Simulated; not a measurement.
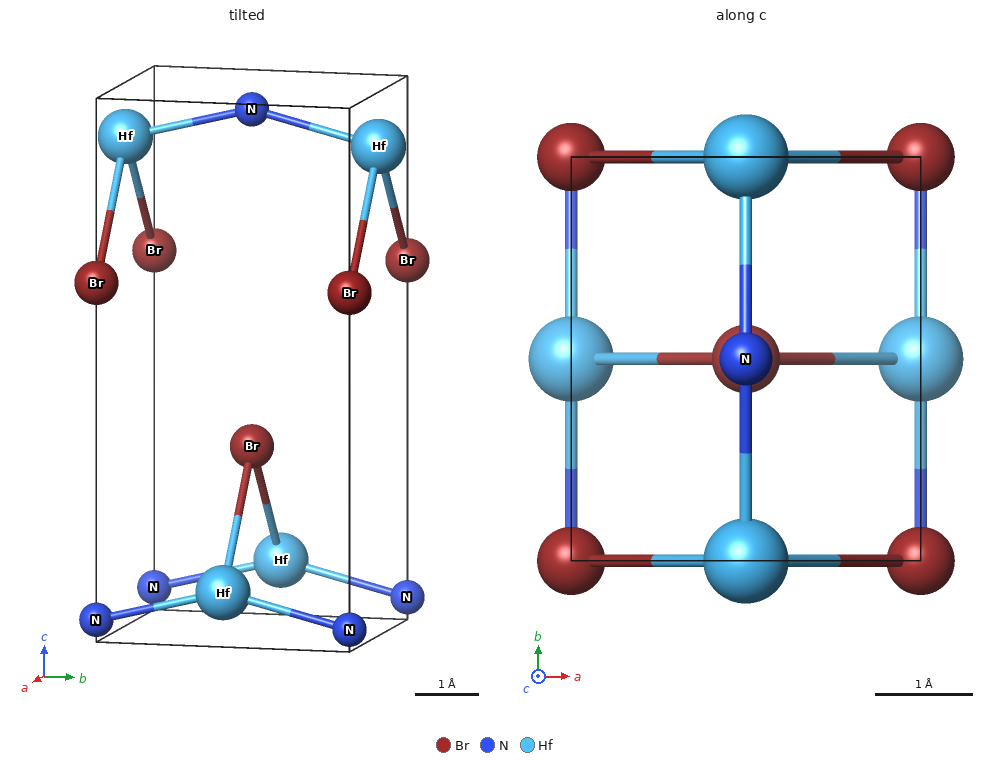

This ball-and-stick model is shown slightly off an axis and along the c axis. The edges of the conventional unit cell are marked. Cell: a = 3.61 Å, b = 4.17 Å, c = 8.75 Å, α = 90.00°, β = 90.00°, γ = 90.00°.

The geometry is that of a structure as deposited in the Crystallography Open Database, scaled to 103.9 % of the listed volume, without relaxation. A calculation with the program used it as input.

Caption:

Answer. The solid is HfBrN. It is primitive orthorhombic, space group Pmmn (No. 59). Cell content 2 Hf, 2 Br, 2 N; Z = 2. Each Br atom is coordinated by two Hf in a bent arrangement at about 2.8 Å. Each N is bonded to four Hf at about 2.1 Å. The neighbours of Hf are four N and two Br (about 2.2 Å to N, 2.8 Å to Br). Some metal-metal contacts may not be counted. The contacts within bonding distance build HfBrN layers parallel to (001).

Setup: DFT, PAW plane waves, PBE; a basis cut at 420 eV, k-points about 0.25 Å⁻¹ apart, Methfessel-Paxton smearing of 0.022 eV, no spin polarisation.

Classify it as metallic or gapped, with the value.

Answer. A semiconductor at this level, with a gap of 2.08 eV on the k-mesh.

What are the atomic charges by Bader's partition?

Answer. Hf +2.32 e; Br -0.63 e; N -1.69 e.

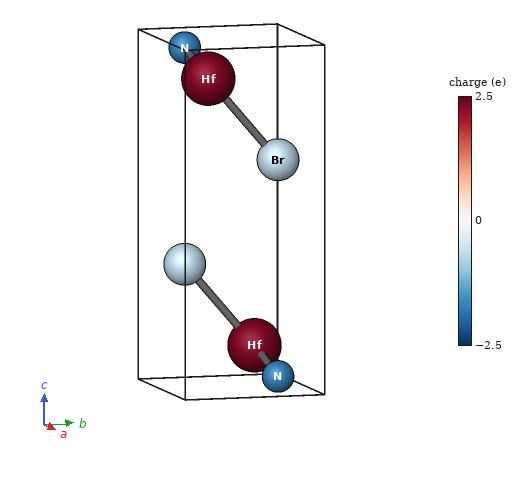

The atoms coloured by those charges. The run's cell of 6 atoms is drawn, so axes and origin can differ from the first picture.

Is this the optimised geometry for these settings?

Answer. No. The largest force is 0.53 eV/Å. The pressure is -2.3 GPa, so the cell would contract. The stress isn't hydrostatic: its largest component is 3.3 GPa in size.

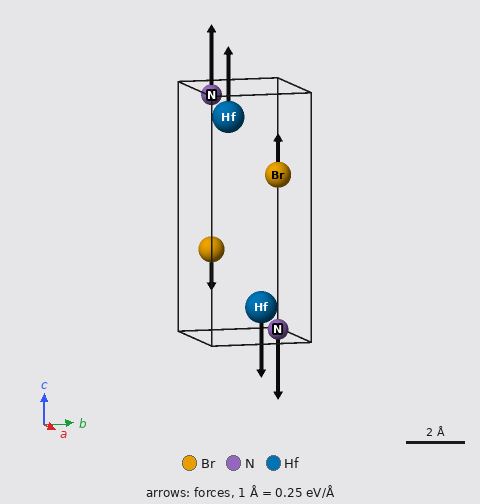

The forces as arrows. The run's cell of 6 atoms is drawn, so axes and origin can differ from the first picture.

Timing: the run behind this (6 atoms in its input) needed 64 s (wall time) on one thread (processor not recorded). The command was `dft run input.yaml --threads 1 --pin off --max-ram 2560MiB --backend cpu --events-out ev --progress --plain --runs-dir out`. The program was a development build.
